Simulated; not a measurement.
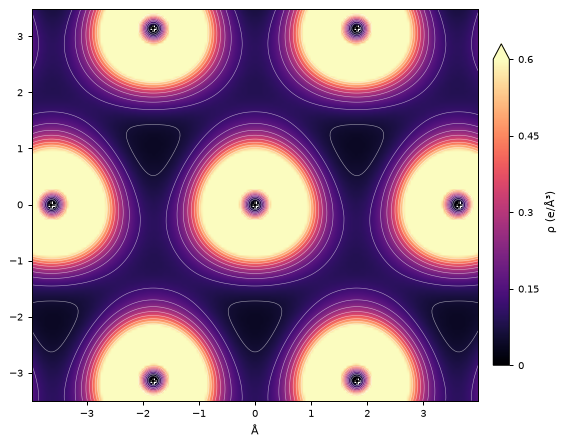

The valence charge density (pseudo) on a plane through atoms (crosses mark nuclei in the plane).

These are results of DFT LDA, scalar-relativistic, plane waves, PAW, not measurements.

Candidates:
A. SnO2, a = 4.67 Å, b = 5.64 Å, c = 5.16 Å, α = 90.00°, β = 90.00°, γ = 90.00°. Space group Pbcn; a cell that goes back to a database of computed crystals (as listed there, or changed since), not necessarily the ambient phase; computed pressure about 5 GPa in this cell.
B. ZrS2, a = 6.88 Å, b = 6.88 Å, c = 7.26 Å, α = 105.29°, β = 105.29°, γ = 116.36°. Space group P-3m1; computed pressure about −3 GPa in this cell.

> Which candidate gave the map?

Candidate B: ZrS2 on the (11̄0) plane of the calculation cell, which holds S.

Time and hardware: of two timed runs behind this (inputs of 12 atoms), the shorter took 40 s of wall time and the longer 2.1 min, on 2 threads of Arm Neoverse V2. Of these: LDA single point, 40 s. The hosts were shared with other jobs. The program was a development build.
